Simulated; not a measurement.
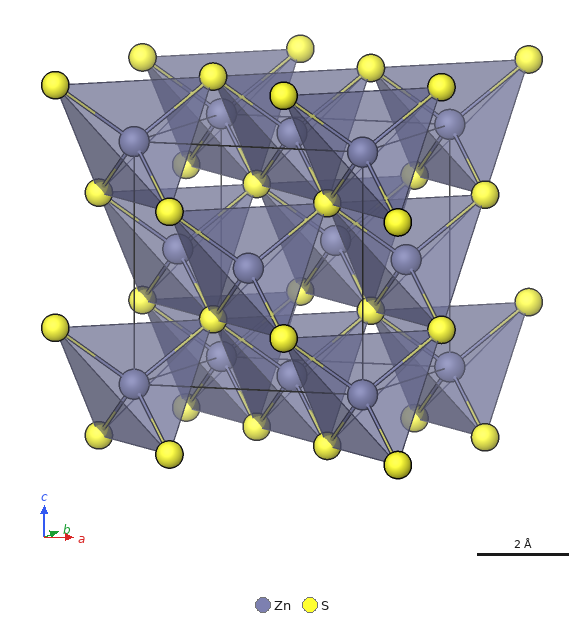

The starting structure (polyhedral view of the cell 4 times as large as that of the calculation, set on its symmetry axes, seen slightly off an axis; polyhedra are completed across the faces of the cell).

# Geometry relaxation of ZnS

The run: geometry relaxation of ZnS (F-43m, 2 atoms in the cell). Method and program: DFT PBE+D3(BJ), scalar-relativistic, plane waves, PAW, no spin polarisation.

The structure derives from an entry of the Crystallography Open Database.

**What the program printed**
```
Engine: dft, x86_64-unknown-linux-gnu
Pseudopotentials: kind: paw
Pseudopotential: Zn, paw, valence charge 12, recommended cutoff 420 eV (normal), Zn.paw
Pseudopotential: S, paw, valence charge 6, recommended cutoff 420 eV (normal), S.paw
Functional definition: PBE
  parameter kappa = 0.804
  parameter beta = 0.06672455060314922
  exchange = pbe_x(kappa = kappa, mu = beta*pi^2/3)
  correlation = pbe_c(beta = beta)
Crystal: 2 atoms, lattice volume = 39.570 Å³
Basis set: ecut = 420 eV, 749 PW (Γ), exchange–correlation on 54×54×54 points (8 copies of the dense FFT grid, shifted against one another)
Bands: 13, of which v1, the nominal top of the filled ones, is band 9 counted from 1 (8 counted from 0)
Symmetry: 24 space group operations
Space group: F-43m (ITA 216), of the structure as read, at distance tolerance 3.4e-5 Å
k-points: 47 of 1000 (time reversal used)
Non-local potential: Zn, projectors of the file, l = 0: 2, l = 1: 2, l = 2: 3, l = 3: 1
Non-local potential: S, projectors of the file, l = 0: 2, l = 1: 2, l = 2: 2
PAW form: soft (Blöchl's): semilocal exchange-correlation on the pseudo side does not see the compensation charge
PAW one-centre angular grid: Zn, 590 points (default); XC on 64 Gauss nodes
PAW one-centre angular grid: S, 110 points (default); XC on 64 Gauss nodes
Initial density: superposition of atomic densities (neutral atoms: chi_scale 0, normalization atom), corrected by the library's trained network
Initial wavefunctions: pseudopotential atomic-orbital guess
Functional: x = pbe(κ = 0.804, μ = 0.2195149727645171), c = pbe(β = 0.06672455060314922)
SCF iter   1: F=—  HF=-4223.345461 eV  |F-HF|=—  |Δ(HF+E_count)|=         —  Δρ=6.04e-4  dr2=1.90e-4  ethr=1.77e-3  ⟨swp⟩=5.8  Hψ=3681  notcnv=0
preconditioner: auto → none  [insulator: Δε(μ)=2.089 eV  Ē_g=12.188 eV  σ=0.020 eV  W_gap=1.00  n_scr=14 (ndim 8)  ℏωp=25.0 eV  f_vac=0.029  D(μ)=0.00/eV (n_scr^D=0)  ε∞_Penn≈5.2]
SCF iter   2: F=—  HF=-4223.345694 eV  |F-HF|=—  |Δ(HF+E_count)|=   2.33e-4  Δρ=5.22e-4  dr2=4.97e-5  ethr=1.06e-6  ⟨swp⟩=2.5  Hψ=1573  notcnv=0
SCF iter   3: F=—  HF=-4223.345727 eV  |F-HF|=—  |Δ(HF+E_count)|=   3.23e-5  Δρ=1.68e-4  dr2=7.82e-6  ethr=2.76e-7  ⟨swp⟩=2.0  Hψ=987  notcnv=0
SCF iter   4: F=—  HF=-4223.345733 eV  |F-HF|=—  |Δ(HF+E_count)|=   6.28e-6  Δρ=7.14e-5  dr2=9.87e-7  ethr=4.35e-8  ⟨swp⟩=2.0  Hψ=987  notcnv=0
SCF iter   5: F=—  HF=-4223.345736 eV  |F-HF|=—  |Δ(HF+E_count)|=   3.35e-6  Δρ=3.37e-5  dr2=3.08e-7  ethr=5.48e-9  ⟨swp⟩=2.0  Hψ=1034  notcnv=0
SCF iter   6: F=-4223.345737 eV  HF=-4223.345737 eV  |F-HF|=8.09e-9  |Δ(HF+E_count)|=   4.92e-7  Δρ=3.56e-6  dr2=2.17e-9  ethr=5.56e-10  ⟨swp⟩=9.1  Hψ=4630  notcnv=0
SCF 1 converged in 6 iterations: F = -4223.345737 eV  dr2 = 2.17e-9
  greatest PAW one-centre occupation: 0.983 electrons in one spin orbital (limit 2), on the Zn atom at site 0 (counted from 0), in its partial waves of l = 2
relax step   1: F+E_penalty+E_count = -4223.34573685 eV  Δ(F+E_penalty+E_count) = +0.000e0 eV  max|allowed force component| = 1.850e-16 eV/Å  Δτ_max = 0.0000 Å  P = -1.374 GPa  Ω = 39.570 Å³  (6 SCF iters, dr2 threshold 1.00e-7 eV, accepted)
Crystal: 2 atoms, lattice volume = 39.147 Å³
Initial density: handed on by an earlier stage of this run
Initial wavefunctions: those handed on with the density
iter 1 solved again at ethr=5.51e-7 eV; its pass at ethr=3.10e-3 eV (dr2=9.92e-5 eV) is discarded
SCF iter   1: F=—  HF=-4223.348533 eV  |F-HF|=—  |Δ(HF+E_count)|=         —  Δρ=4.91e-4  dr2=8.67e-5  ethr=5.51e-7  ⟨swp⟩=2.0  Hψ=4296  notcnv=0
preconditioner: auto → none  [insulator: Δε(μ)=2.144 eV  Ē_g=12.236 eV  σ=0.020 eV  W_gap=1.00  n_scr=14 (ndim 8)  ℏωp=25.2 eV  f_vac=0.023  D(μ)=0.00/eV (n_scr^D=0)  ε∞_Penn≈5.2]
SCF iter   2: F=—  HF=-4223.348529 eV  |F-HF|=—  |Δ(HF+E_count)|=   4.27e-6  Δρ=1.69e-4  dr2=1.18e-5  ethr=4.82e-7  ⟨swp⟩=3.0  Hψ=1034  notcnv=0
SCF iter   3: F=—  HF=-4223.348530 eV  |F-HF|=—  |Δ(HF+E_count)|=   8.84e-7  Δρ=1.66e-4  dr2=5.70e-6  ethr=6.54e-8  ⟨swp⟩=2.0  Hψ=987  notcnv=0
SCF iter   4: F=—  HF=-4223.348529 eV  |F-HF|=—  |Δ(HF+E_count)|=   9.69e-7  Δρ=1.85e-5  dr2=1.14e-7  ethr=1.11e-9  ⟨swp⟩=6.7  Hψ=4016  notcnv=0
SCF iter   5: F=-4223.348529 eV  HF=-4223.348529 eV  |F-HF|=8.28e-9  |Δ(HF+E_count)|=   2.31e-8  Δρ=7.22e-6  dr2=1.21e-8  ethr=6.31e-10  ⟨swp⟩=8.8  Hψ=4367  notcnv=0
SCF 2 converged in 5 iterations: F = -4223.348529 eV  dr2 = 1.21e-8
relax step   2: F+E_penalty+E_count = -4223.34852852 eV  Δ(F+E_penalty+E_count) = -2.792e-3 eV  max|allowed force component| = 8.095e-17 eV/Å  Δτ_max = 0.0000 Å  P = -0.599 GPa  Ω = 39.147 Å³  energy of the carried Pulay correction = +1.767e-4 eV  (5 SCF iters, dr2 threshold 2.00e-7 eV, accepted)
Crystal: 2 atoms, lattice volume = 38.826 Å³
iter 1 solved again at ethr=3.34e-7 eV; its pass at ethr=3.10e-3 eV (dr2=6.01e-5 eV) is discarded
SCF iter   1: F=—  HF=-4223.349247 eV  |F-HF|=—  |Δ(HF+E_count)|=         —  Δρ=3.87e-4  dr2=5.30e-5  ethr=3.34e-7  ⟨swp⟩=2.0  Hψ=4223  notcnv=0
preconditioner: auto → none  [insulator: Δε(μ)=2.180 eV  Ē_g=12.276 eV  σ=0.020 eV  W_gap=1.00  n_scr=14 (ndim 8)  ℏωp=25.3 eV  f_vac=0.021  D(μ)=0.00/eV (n_scr^D=0)  ε∞_Penn≈5.2]
SCF iter   2: F=—  HF=-4223.349248 eV  |F-HF|=—  |Δ(HF+E_count)|=   7.17e-7  Δρ=1.30e-4  dr2=7.11e-6  ethr=2.94e-7  ⟨swp⟩=3.0  Hψ=1034  notcnv=0
SCF iter   3: F=—  HF=-4223.349248 eV  |F-HF|=—  |Δ(HF+E_count)|=   5.44e-7  Δρ=1.30e-4  dr2=3.44e-6  ethr=3.95e-8  ⟨swp⟩=2.0  Hψ=987  notcnv=0
SCF iter   4: F=-4223.349248 eV  HF=-4223.349248 eV  |F-HF|=1.43e-7  |Δ(HF+E_count)|=   4.51e-7  Δρ=1.52e-5  dr2=7.78e-8  ethr=1.11e-9  ⟨swp⟩=6.7  Hψ=3965  notcnv=0
SCF 3 converged in 4 iterations: F = -4223.349248 eV  dr2 = 7.78e-8
relax step   3: F+E_penalty+E_count = -4223.34924761 eV  Δ(F+E_penalty+E_count) = -7.191e-4 eV  max|allowed force component| = 7.170e-17 eV/Å  Δτ_max = 0.0000 Å  P = +0.021 GPa  Ω = 38.826 Å³  energy of the carried Pulay correction = +3.119e-4 eV  (4 SCF iters, dr2 threshold 2.00e-7 eV, accepted)
Initial wavefunctions: pseudopotential atomic-orbital guess (no wavefunctions were taken with the density)
iter 1 solved again at ethr=2.13e-7 eV; its pass at ethr=3.10e-3 eV (dr2=3.84e-5 eV) is discarded
SCF iter   1: F=—  HF=-4223.348930 eV  |F-HF|=—  |Δ(HF+E_count)|=         —  Δρ=2.23e-5  dr2=6.94e-8  ethr=2.13e-7  ⟨swp⟩=3.1  Hψ=5308  notcnv=0
preconditioner: auto → none  [insulator: Δε(μ)=2.179 eV  Ē_g=12.278 eV  σ=0.020 eV  W_gap=1.00  n_scr=14 (ndim 8)  ℏωp=25.3 eV  f_vac=0.024  D(μ)=0.00/eV (n_scr^D=0)  ε∞_Penn≈5.2]
SCF iter   2: F=—  HF=-4223.348938 eV  |F-HF|=—  |Δ(HF+E_count)|=   8.13e-6  Δρ=5.80e-5  dr2=6.51e-7  ethr=3.86e-10  ⟨swp⟩=3.1  Hψ=1217  notcnv=0
SCF iter   3: F=—  HF=-4223.348938 eV  |F-HF|=—  |Δ(HF+E_count)|=   3.87e-8  Δρ=9.80e-6  dr2=3.93e-8  ethr=3.86e-10  ⟨swp⟩=2.0  Hψ=1032  notcnv=0
SCF iter   4: F=—  HF=-4223.348938 eV  |F-HF|=—  |Δ(HF+E_count)|=   3.45e-8  Δρ=2.48e-6  dr2=1.41e-9  ethr=2.18e-10  ⟨swp⟩=2.0  Hψ=987  notcnv=0
SCF iter   5: F=—  HF=-4223.348938 eV  |F-HF|=—  |Δ(HF+E_count)|=  4.51e-10  Δρ=6.49e-7  dr2=1.29e-10  ethr=7.86e-12  ⟨swp⟩=3.0  Hψ=1042  notcnv=0
SCF iter   6: F=-4223.348938 eV  HF=-4223.348938 eV  |F-HF|=1.82e-12  |Δ(HF+E_count)|=  1.40e-10  Δρ=6.41e-8  dr2=1.17e-12  ethr=1.00e-12  ⟨swp⟩=4.0  Hψ=2941  notcnv=0
SCF 4 converged in 6 iterations: F = -4223.348938 eV  dr2 = 1.17e-12
relax step   4: F+E_penalty+E_count = -4223.34893792 eV  Δ(F+E_penalty+E_count) = +3.097e-4 eV  max|allowed force component| = 7.170e-17 eV/Å  Δτ_max = 0.0000 Å  P = +0.020 GPa  Ω = 38.826 Å³  stress off target by 1.97e-2 GPa  SCF on the basis re-selected at this cell (its energy is not comparable with the rows above)  (6 SCF iters)
```

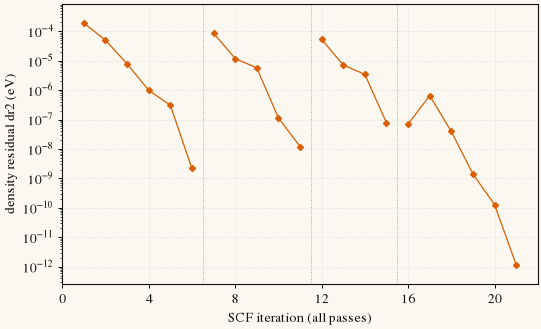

Convergence of the self-consistent field: density residual dr2 against the SCF iteration. The dotted lines part the SCF passes of the relaxation: geometry steps, rejected trials and re-solves on a re-selected basis. The passes take 6, 5, 4 and 6 iterations.

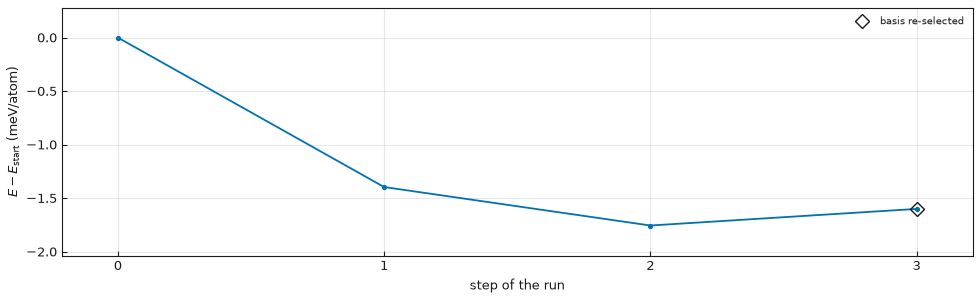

Progress of the relaxation, step by step (the first geometry is step 0 here and step 1 in the log).

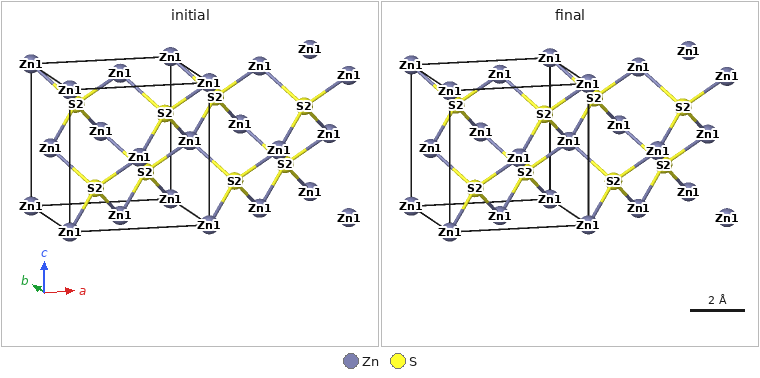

Before (left) and after (right) the relaxation, at one scale (ball-and-stick view of the cell 4 times as large as that of the calculation, set on its symmetry axes, repeated 2 × 1 × 1, seen slightly off an axis). No atom moves by more than 0.005 Å relative to the cell. The drawn cell changes as follows: a = b = c 5.409 → 5.375 Å (−0.6 %); the volume changes by −1.9 %. Distances before and after: Zn1–S2 2.342 → 2.328 Å. The space group stays F-43m (No. 216). The energy falls by 1.8 meV per atom in 2 geometry steps. All forces vanish by symmetry, so only the cell relaxes. The pressure goes from −1.37 to 0.02 GPa. A last SCF at the same geometry on a re-selected plane-wave basis shifts the energy by +0.2 meV per atom. (Atoms are counted from 1 in the order of the input.)

```
basis re-selected at this cell: Δ(F+E_penalty+E_count) = +3.097e-4 eV, ΔP = -0.001 GPa vs the last step (what re-selecting the basis moved, of the pressure what is left beyond the Pulay correction that the steps carried, after the strain that the cell walked since its last selection, with what the two solves' SCF thresholds leave and, on support functions, any second-order correction that the steps lacked; it is no measure of the basis error at this ecutwfc). This SCF's stress stands 1.97e-2 GPa from its target on what of the cell is left free (relax.cell.stress_tol is 5.00e-2 GPa) and its largest allowed force component is 7.17e-17 eV/Å (relax.f_tol is 5.00e-3 eV/Å): within both
SCF converged after 6 iterations
Free energy (F): -4223.348938 eV
Harris-Foulkes:  -4223.348938 eV  (|F-HF|=1.82e-12)
Internal energy: -4223.348938 eV  (E = F + TS)
E sigma→0 (E₀):  -4223.348938 eV
Fermi energy:    7.086768 eV
--- Per-component energies (eV) ---
  E_band       = 7.895178
  E_kinetic    = 238.791498
  E_local      = -2030.411316  (includes V_loc(G=0)·N_el)
  E_nonlocal   = 642.579436
  E_hartree    = 849.385595
  E_xc         = -234.669667
  E_vxc        = -139.912468  (∫ρ·V_xc dr)
  E_paw        = -2428.303574  (= ΣΔE_a)
  E_vpaw       = -401.922798  (= ΣTr[D̂ρ^β])
  E_aug_tail   = -0.000353  (compensation charges beyond the density's cutoff)
  E_ewald      = -1260.093061
  E_disp       = -0.627495  (pairwise vdW)
  E_smearing   = -0.000000  (= −TS)
  E_closure    = -0.000000  (closes the sum)
  Σ components = -4223.348938   (vs F -4223.348938, Δ=0.00e0)
--- Forces (eV/Å), atoms counted from 1 ---
  atom   1  Zn     0.00000000     0.00000000     0.00000000
  atom   2  S      0.00000000    -0.00000000    -0.00000000
  max |Σ_I F_I| component: 1.39e-17 eV/Å
--- Stress (GPa, compression-positive) ---
        0.019743      -0.000000      -0.000000
       -0.000000       0.019743       0.000000
       -0.000000       0.000000       0.019743
  P = ⅓ Tr σ = 0.0197 GPa (0.197 kbar)
--- Band table (eV; the first three rows and the last of 47) ---
  k-point 0: bands = ["-7.2594", "-0.4023", "-0.4023", "-0.4023", "0.1176", "0.1176", "5.9971", "5.9971", "5.9971", "8.1762", "12.3540", "12.3540", "12.3540"]
  k-point 1: bands = ["-7.1816", "-0.4034", "-0.3880", "-0.3880", "0.1163", "0.1163", "5.2016", "5.8970", "5.8970", "8.7848", "12.2735", "12.5274", "12.5274"]
  k-point 2: bands = ["-6.9668", "-0.3880", "-0.3527", "-0.3527", "0.1162", "0.1162", "3.8257", "5.6542", "5.6542", "9.4254", "12.5330", "12.8712", "12.8712"]
  k-point 46: bands = ["-5.9727", "-0.2874", "-0.1037", "0.0164", "0.1146", "0.5148", "1.3372", "3.2188", "3.2670", "11.2853", "11.7679", "14.3776", "14.5501"]
--- Relaxed structure (3 steps of the walk, 3 accepted, 1 SCFs on fresh bases) ---
  F+E_penalty+E_count = -4223.34893792 eV   max|allowed force component| = 7.170e-17 eV/Å   (the final SCF, on the basis selected at the relaxed cell)
  cell:  # Å, volume = 38.8263 Å³
    - [1.2228892878949417e-33, 2.687603761551321, 2.687603761551321]
    - [2.687603761551321, 1.3247967285528532e-33, 2.687603761551321]
    - [2.687603761551321, 2.687603761551321, 7.133520846053825e-34]
  atoms:
    - { symbol: Zn, position: [2.1918744052158175e-34, -5.971096095427186e-35, -3.6753765407256774e-34] }
    - { symbol: S, position: [0.7499999999999999, 0.7499999999999999, 0.7499999999999999] }
```

**Trajectory as extended XYZ (Å, eV, eV/Å), 4 frames, from step=1 to step=4**
```
2
Lattice="0.0000 2.7046 2.7046 2.7046 0.0000 2.7046 2.7046 2.7046 0.0000" Properties=species:S:1:pos:R:3:forces:R:3 step=1 energy=-4223.34574 pressure_GPa=-1.37
Zn    0.0000    0.0000    0.0000    0.0000   0.0000   0.0000
S     4.0570    4.0570    4.0570    0.0000   0.0000   0.0000
2
Lattice="0.0000 2.6950 2.6950 2.6950 0.0000 2.6950 2.6950 2.6950 0.0000" Properties=species:S:1:pos:R:3:forces:R:3 step=2 energy=-4223.34853 pressure_GPa=-0.60
Zn    0.0000    0.0000    0.0000    0.0000   0.0000   0.0000
S     4.0425    4.0425    4.0425    0.0000   0.0000   0.0000
2
Lattice="0.0000 2.6876 2.6876 2.6876 0.0000 2.6876 2.6876 2.6876 0.0000" Properties=species:S:1:pos:R:3:forces:R:3 step=3 energy=-4223.34925 pressure_GPa=0.02
Zn    0.0000    0.0000    0.0000    0.0000   0.0000   0.0000
S     4.0314    4.0314    4.0314    0.0000   0.0000   0.0000
2
Lattice="0.0000 2.6876 2.6876 2.6876 0.0000 2.6876 2.6876 2.6876 0.0000" Properties=species:S:1:pos:R:3:forces:R:3 step=4 energy=-4223.34894 pressure_GPa=0.02
Zn    0.0000    0.0000    0.0000    0.0000   0.0000   0.0000
S     4.0314    4.0314    4.0314    0.0000   0.0000   0.0000
```

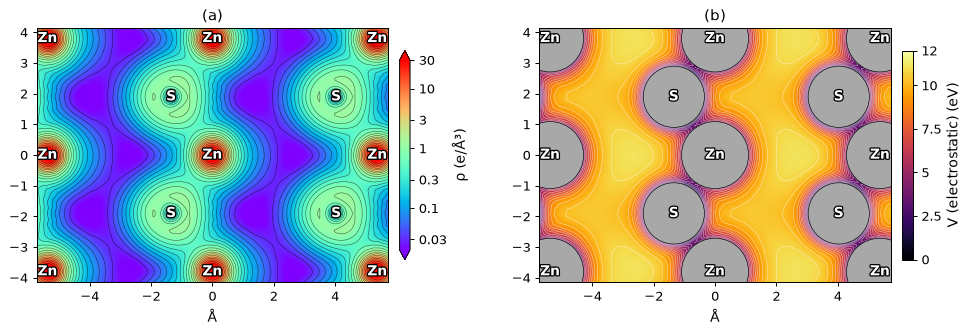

(a) valence electron density; (b) electrostatic potential energy of an electron on the (011) plane of the conventional cell. Grey discs, where drawn, cover atomic cores. The plane passes through Zn and S nuclei. Zn–S (2.33 Å): ρ is about 0.52 e/Å³ halfway. Away from the nuclei the density in this plane falls to 0.02 e/Å³ at its lowest. Outside the cores the potential energy rises away from the atoms and is highest about 2.3 Å from the nearest atoms; outside the discs it spans about 10 eV, and its zero is arbitrary. The fields are those of the smooth PAW valence density.

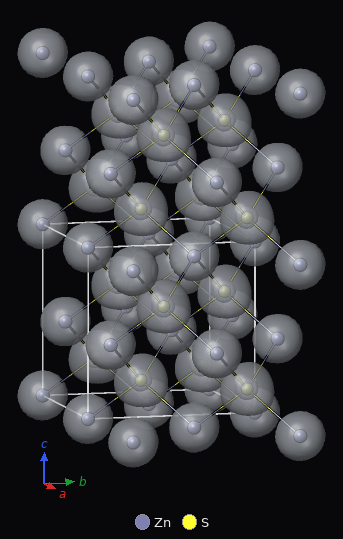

Isosurface of the valence electron density at 0.8 e/Å³ (grey), seen at an oblique angle. Sticks mark near contacts. The outline is the cell set on symmetry axes. At this value the density breaks into separate islands; it holds about 60 % of the electrons treated as valence. It is pinched off along the Zn–S (2.33 Å) contacts. On the grid the lowest density along these lines, outside the cores, is 0.48 e/Å³ (Zn–S, 2.33 Å).

This output came from the following input.

**Input**
```yaml
crystal:
  lattice:
    - [0.0, 2.70465, 2.70465]
    - [2.70465, 0.0, 2.70465]
    - [2.70465, 2.70465, 0.0]
  atoms:
    - { symbol: Zn, position: [0.0, 0.0, 0.0] }
    - { symbol: S, position: [0.75, 0.75, 0.75] }
basis:
  ecutwfc: 420
kpoints:
  mp_grid: { grid: [10, 10, 10] }
hamiltonian:
  xc: pbe
  dispersion: d3bj
scf:
  occupations: { method: gaussian, width: 0.02 }
output:
  forces: true
  stress: true
  eigenvalues: true
  write_density: true
  write_potential: true
  elf: true
  volumetric_format: npy
relax:
  adjacent_minimum: "off"
  f_tol: 0.005
  max_steps: 80
  cell: { stress_tol: 0.05 }
```

Command:
```bash
dft run input.yaml --threads 8 --pin off --max-ram 22528MiB --backend cpu --events-out ev --progress --plain --runs-dir out
```

**Summary**

| quantity | value |
| --- | --- |
| outcome | converged |
| space group (tolerance 0.01 Å) | F-43m (216) |
| electrons treated | 18 |
| free energy | −4223.3489 eV |
| Fermi energy | 7.087 eV |
| gap on the k-point mesh | 2.18 eV |
| pressure | 0.02 GPa |
| final volume | 38.83 Å³ |
| largest force (length of the vector) at the end | under 0.001 eV/Å |
| final cell | a = 3.801 Å, b = 3.801 Å, c = 3.801 Å, α = 60.00°, β = 60.00°, γ = 60.00° |
| hardware | 8 threads of an x86-64 CPU, shared host |
| wall time | 25 s (CPU time 35 s) |
| peak memory | 0.41 GiB |
